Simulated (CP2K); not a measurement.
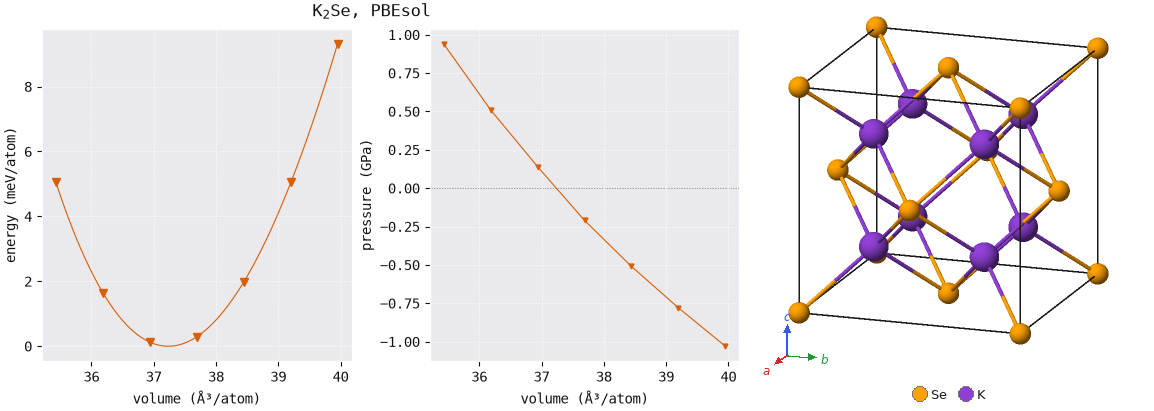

The picture above shows the energy and pressure against volume for K₂Se, space group Fm-3m (No. 225). The conventional cell is drawn beside the plot.

Cell as given: a = 5.428 Å, b = 5.428 Å, c = 5.428 Å, α = 60.00°, β = 60.00°, γ = 60.00°; 3 atoms.

Computed with CP2K 2026.2: DFT in Gaussian orbitals with a plane-wave density, no spin polarisation; energies at scaled volumes of the given cell, shape and fractions fixed, counted from the fit's minimum, third-order Birch-Murnaghan fit. Level: PBEsol.

- k mesh: 6×6×6
- occupations: Fermi–Dirac
- smearing width: 0.05 eV
- potentials: GTH PBE with UZH TZVP basis
- density cutoff: 6123 eV
- program settings: ngrids 4, basis sets Se TZVP-MOLOPT-PBE-GTH-q6, basis sets K TZVP-MOLOPT-PBE-GTH-q9, cutoff ry 450 Ry, rel cutoff ry 60 Ry

Question: How stiff is the solid, and where is its volume at rest?

Answer: A third-order Birch–Murnaghan fit gives V0 = 37.23 Å³/atom, B0 = 17 GPa and B′ = 4.2.

Question: Read off the course of the pressure.

Answer: It falls from 0.94 GPa at volume 35.43 Å³/atom to −1.03 GPa at 39.95 Å³/atom, and changes sign near 37.24 Å³/atom.

Time and hardware: the PBEsol equation of state behind this (3 atoms in its input) took 5.3 min on one thread of Intel Xeon Platinum 8488C (Sapphire Rapids). The host was shared with other jobs.
